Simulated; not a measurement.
## Mending a single-point calculation on CeTe2

System: CeTe2 (P4/nmm, 6 atoms in the cell).
Method of the first run: DFT, PBE, plane waves, PAW, Ueff = -5 eV on Ce f, no spin polarisation.

The structure derives from an entry of the Crystallography Open Database. Some settings of this run were made unusual or wrong on purpose. Text and figures count atoms from 1; the logs count them from 0 in places.

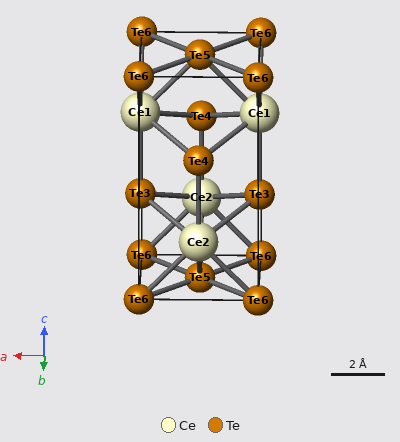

The input geometry (ball-and-stick view of the cell of the calculation, seen at an oblique angle; atoms are numbered from 1 in the order of the input). An atom can appear more than once, as a periodic image. Near neighbours in the periodic cell (some may lie outside the picture): Ce has 9 Te at 3.28 to 3.36 Å; Te has 5 Ce at 3.33 to 3.36 Å; Te has 4 Ce at 3.28 Å and 4 Te at 3.20 Å.

## Input file, the first run
```yaml
crystal:
  lattice:
    - [4.52, 0.0, 0.0]
    - [0.0, 4.52, 0.0]
    - [0.0, 0.0, 9.12]
  atoms:
    - { symbol: Ce, position: [0.0, 0.5, 0.74] }
    - { symbol: Ce, position: [0.5, 0.0, 0.26] }
    - { symbol: Te, position: [0.0, 0.5, 0.375] }
    - { symbol: Te, position: [0.5, 0.0, 0.625] }
    - { symbol: Te, position: [0.5, 0.5, 0.0] }
    - { symbol: Te, position: [0.0, 0.0, 0.0] }
hamiltonian:
  xc: pbe
  pseudopotentials: { kind: paw }
  hubbard: { sites: [{ species: Ce, l: f, u_eff: -5.0 }] }
kpoints:
  mp_grid: { grid: [6, 6, 3] }
scf:
  occupations: { method: fermi_dirac, width: 0.05 }
  max_iter: 75
output:
  forces: true
  stress: true
  eigenvalues: true
```

Command:
```bash
dft run input.yaml --threads 2 --pin off --max-ram 5632MiB --backend cpu --events-out ev --progress --plain --runs-dir out
```

Hardware: 2 threads of Arm Neoverse V1, 24 GiB of memory available, shared host.

## Output, shortened to warnings, some set-up lines, iterations and results (the first run)
```
Basis set: ecut = 420 eV, 3679 PW (Γ), exchange–correlation on 64×64×128 points (8 copies of the dense FFT grid, shifted against one another)
Symmetry: 16 space group operations
k-points: 20 of 108
Initial density: superposition of atomic densities (chi_scale 0.1, normalization cell, long waves of neutral atoms under a Hubbard term (reshape's long-wave potential 0.10 eV rms, cloud 3.42 Å wide))
[...]
SCF iter   1: F=—  HF=-41086.432447 eV  |F-HF|=—  |Δ(HF+E_count)|=         —  Δρ=6.80e-2  dr2=1.35e1  ethr=3.10e-3  ⟨swp⟩=6.0  Hψ=3768  notcnv=0
SCF iter   2: F=—  HF=-41086.043135 eV  |F-HF|=—  |Δ(HF+E_count)|=   3.89e-1  Δρ=8.91e-2  dr2=1.07e1  ethr=3.10e-3  ⟨swp⟩=3.0  Hψ=2045  notcnv=1
SCF iter   3: F=—  HF=-41084.838209 eV  |F-HF|=—  |Δ(HF+E_count)|=    1.20e0  Δρ=3.11e-2  dr2=2.95e0  ethr=3.10e-3  ⟨swp⟩=3.5  Hψ=2347  notcnv=0
SCF iter   4: F=—  HF=-41084.592899 eV  |F-HF|=—  |Δ(HF+E_count)|=   2.45e-1  Δρ=1.54e-2  dr2=1.24e0  ethr=3.10e-3  ⟨swp⟩=1.9  Hψ=1722  notcnv=0
SCF iter   5: F=—  HF=-41084.440550 eV  |F-HF|=—  |Δ(HF+E_count)|=   1.52e-1  Δρ=7.03e-3  dr2=2.65e-1  ethr=1.41e-3  ⟨swp⟩=1.8  Hψ=1277  notcnv=0
[... 16 lines ...]
SCF iter   1: F=—  HF=-41084.399947 eV  |F-HF|=—  |Δ(HF+E_count)|=         —  Δρ=2.11e-5  dr2=5.50e-7  ethr=6.76e-7  ⟨swp⟩=3.0  Hψ=8500  notcnv=0
SCF iter   2: F=—  HF=-41084.400072 eV  |F-HF|=—  |Δ(HF+E_count)|=   1.25e-4  Δρ=4.71e-5  dr2=2.20e-6  ethr=6.25e-10  ⟨swp⟩=2.9  Hψ=2867  notcnv=0
SCF iter   3: F=—  HF=-41084.400071 eV  |F-HF|=—  |Δ(HF+E_count)|=   9.85e-7  Δρ=9.84e-6  dr2=1.47e-7  ethr=6.25e-10  ⟨swp⟩=1.9  Hψ=1490  notcnv=0
SCF iter   4: F=-41084.400071 eV  HF=-41084.400071 eV  |F-HF|=7.17e-8  |Δ(HF+E_count)|=   5.63e-8  Δρ=2.98e-6  dr2=8.41e-8  ethr=1.14e-10  ⟨swp⟩=5.7  Hψ=4179  notcnv=0
SCF 2 converged in 4 iterations: F = -41084.400071 eV  dr2 = 8.41e-8
SCF converged after 25 iterations (21 of them on 53 bands)
Free energy (F): -41084.400071 eV
Harris-Foulkes:  -41084.400071 eV  (|F-HF|=7.17e-8)
Internal energy: -41084.210400 eV  (E = F + TS)
E sigma→0 (E₀):  -41084.305235 eV
Entropy (-TS):   -0.189671 eV (-31.612 meV/atom)
Fermi energy:    11.175397 eV
--- Per-component energies (eV) ---
  E_band       = -966.579088
  E_kinetic    = 1442.077804
  E_local      = -5666.796164  (includes V_loc(G=0)·N_el)
  E_nonlocal   = -1282.279439
  E_hartree    = 3455.329597
  E_xc         = -933.802551
  E_vxc        = -899.935406  (∫ρ·V_xc dr)
  E_hubbard    = -6.782719  (on-site DFT+U / exact-exchange correction)
  E_vhub       = -5.952132  (the Hubbard potential's part of the band-sum identity)
  E_paw        = -29623.532206  (= ΣΔE_a)
  E_vpaw       = -1464.355797  (= ΣTr[D̂ρ^β])
  E_aug_tail   = -0.000705  (compensation charges beyond the density's cutoff)
  E_ewald      = -8468.424016
  E_smearing   = -0.189671  (= −TS)
  E_closure    = 0.000000  (closes the sum)
  Σ components = -41084.400071   (vs F -41084.400071, Δ=0.00e0)
--- Forces (eV/Å), atoms counted from 1 ---
  atom   1  Ce     0.00000000     0.00000000    -0.63070175
  atom   2  Ce     0.00000000     0.00000000     0.63070175
  atom   3  Te     0.00000000     0.00000000    -0.38843958
  atom   4  Te     0.00000000     0.00000000     0.38843958
  atom   5  Te     0.00000000     0.00000000     0.00000000
  atom   6  Te     0.00000000     0.00000000     0.00000000
  max |Σ_I F_I| component: 1.11e-16 eV/Å
--- Stress (GPa, compression-positive) ---
       -0.323029       0.000000       0.000000
        0.000000      -0.323029       0.000000
        0.000000       0.000000      -0.377978
  P = ⅓ Tr σ = -0.3413 GPa (-3.413 kbar)
Occupation matrices written to [file]
```

Q: What went wrong, and how is the input to be mended?

A: A setting was made wrong on purpose: an enormous or negative U (`hamiltonian.hubbard`). Such a U drives the occupations to unphysical values. The program still converged, but the numbers can't be taken as results for the intended system.

A run of the same system that converges differs from this input as follows (lines with − go, lines with + come):
```diff
-  hubbard: { sites: [{ species: Ce, l: f, u_eff: -5.0 }] }
-  max_iter: 75
```

## Output, shortened to warnings, some set-up lines, iterations and results (the second run)
```
Basis set: ecut = 420 eV, 3679 PW (Γ), exchange–correlation on 64×64×128 points (8 copies of the dense FFT grid, shifted against one another)
Symmetry: 16 space group operations
k-points: 20 of 108
Initial density: superposition of atomic densities (neutral atoms: chi_scale 0, normalization atom), corrected by the library's trained network
[...]
SCF iter   1: F=—  HF=-41078.172077 eV  |F-HF|=—  |Δ(HF+E_count)|=         —  Δρ=5.13e-3  dr2=2.07e-2  ethr=1.77e-3  ⟨swp⟩=6.1  Hψ=4903  notcnv=0  defer=2
SCF iter   2: F=—  HF=-41078.183517 eV  |F-HF|=—  |Δ(HF+E_count)|=   1.14e-2  Δρ=3.17e-3  dr2=8.62e-3  ethr=2.35e-5  ⟨swp⟩=2.0  Hψ=2650  notcnv=0  defer=16
SCF iter   3: F=—  HF=-41078.190229 eV  |F-HF|=—  |Δ(HF+E_count)|=   6.71e-3  Δρ=2.36e-3  dr2=5.81e-3  ethr=9.80e-6  ⟨swp⟩=2.2  Hψ=1681  notcnv=0  defer=16
SCF iter   4: F=—  HF=-41078.190132 eV  |F-HF|=—  |Δ(HF+E_count)|=   9.74e-5  Δρ=4.38e-4  dr2=6.71e-4  ethr=6.60e-6  ⟨swp⟩=1.3  Hψ=1276  notcnv=0  defer=16
SCF iter   5: F=—  HF=-41078.190128 eV  |F-HF|=—  |Δ(HF+E_count)|=   3.82e-6  Δρ=2.01e-4  dr2=2.93e-4  ethr=7.63e-7  ⟨swp⟩=1.9  Hψ=1302  notcnv=0  defer=16
SCF iter   6: F=—  HF=-41078.190127 eV  |F-HF|=—  |Δ(HF+E_count)|=   1.44e-6  Δρ=8.22e-5  dr2=6.67e-5  ethr=3.33e-7  ⟨swp⟩=2.0  Hψ=1376  notcnv=0  defer=16
SCF iter   7: F=—  HF=-41078.190178 eV  |F-HF|=—  |Δ(HF+E_count)|=   5.12e-5  Δρ=3.23e-5  dr2=6.30e-6  ethr=7.58e-8  ⟨swp⟩=2.0  Hψ=1413  notcnv=0  defer=16
SCF iter   8: F=—  HF=-41078.190178 eV  |F-HF|=—  |Δ(HF+E_count)|=   1.89e-7  Δρ=8.67e-6  dr2=2.78e-7  ethr=7.16e-9  ⟨swp⟩=2.0  Hψ=1506  notcnv=0  defer=16
SCF iter   9: F=-41078.190178 eV  HF=-41078.190178 eV  |F-HF|=2.75e-8  |Δ(HF+E_count)|=   3.03e-9  Δρ=3.30e-6  dr2=5.33e-8  ethr=1.14e-10  ⟨swp⟩=9.4  Hψ=5264  notcnv=0
SCF 1 converged in 9 iterations: F = -41078.190178 eV  dr2 = 5.33e-8
SCF converged after 9 iterations
Free energy (F): -41078.190178 eV
Harris-Foulkes:  -41078.190178 eV  (|F-HF|=2.75e-8)
Internal energy: -41078.008595 eV  (E = F + TS)
E sigma→0 (E₀):  -41078.099387 eV
Entropy (-TS):   -0.181583 eV (-30.264 meV/atom)
Fermi energy:    11.521775 eV
--- Per-component energies (eV) ---
  E_band       = -970.952471
  E_kinetic    = 1456.564621
  E_local      = -5648.967574  (includes V_loc(G=0)·N_el)
  E_nonlocal   = -1312.664883
  E_hartree    = 3448.976304
  E_xc         = -941.653376
  E_vxc        = -909.775075  (∫ρ·V_xc dr)
  E_paw        = -29611.838966  (= ΣΔE_a)
  E_vpaw       = -1454.067750  (= ΣTr[D̂ρ^β])
  E_aug_tail   = -0.000705  (compensation charges beyond the density's cutoff)
  E_ewald      = -8468.424016
  E_smearing   = -0.181583  (= −TS)
  E_closure    = -0.000000  (closes the sum)
  Σ components = -41078.190178   (vs F -41078.190178, Δ=0.00e0)
--- Forces (eV/Å), atoms counted from 1 ---
  atom   1  Ce     0.00000000     0.00000000    -0.38359037
  atom   2  Ce     0.00000000     0.00000000     0.38359037
  atom   3  Te     0.00000000     0.00000000    -0.31005070
  atom   4  Te     0.00000000     0.00000000     0.31005070
  atom   5  Te     0.00000000     0.00000000    -0.00000000
  atom   6  Te     0.00000000     0.00000000     0.00000000
  max |Σ_I F_I| component: 5.55e-17 eV/Å
--- Stress (GPa, compression-positive) ---
       -0.080412       0.000000       0.000000
        0.000000      -0.080412       0.000000
        0.000000       0.000000      -1.062861
  P = ⅓ Tr σ = -0.4079 GPa (-4.079 kbar)
```

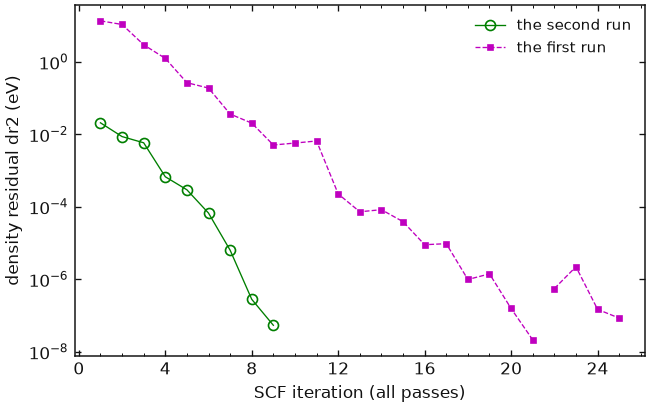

Convergence of the two runs: density residual dr2 against the SCF iteration. A break in a curve parts two SCF passes. The second run takes 9 iterations in all, and the first run takes 25.

## The two runs side by side

| quantity | the first run | the second run |
| --- | --- | --- |
| outcome | converged | converged |
| free energy per atom (eV) | −6847.4000 | −6846.3650 |
| energy per atom, smearing taken to zero (eV) | −6847.3842 | −6846.3499 |
| gap on the mesh (eV) | 0.00 | 0.00 |
| pressure (GPa) | −0.34 | −0.41 |
| largest force (eV/Å) | 0.631 | 0.384 |
| SCF iterations | 25 | 9 |
| irreducible k-points | 20 | 20 |
| plane waves at Γ | 3679 | 3679 |
| wall time (shared host) | 24 s | 7.7 s |

The total energies belong to different models, so their difference says nothing on which is more stable or more accurate. The largest force goes from 0.631 to 0.384 eV/Å. The SCF takes 9 iterations against 25. On the same kind of shared host the second run took about 0.33 times as long. The two runs start from different initial densities, which also moves the count.

Notes on the second run: The f shell of Ce is treated without spin polarisation, U or localised f states, so volume, moduli and energies can differ much from those of the real material.
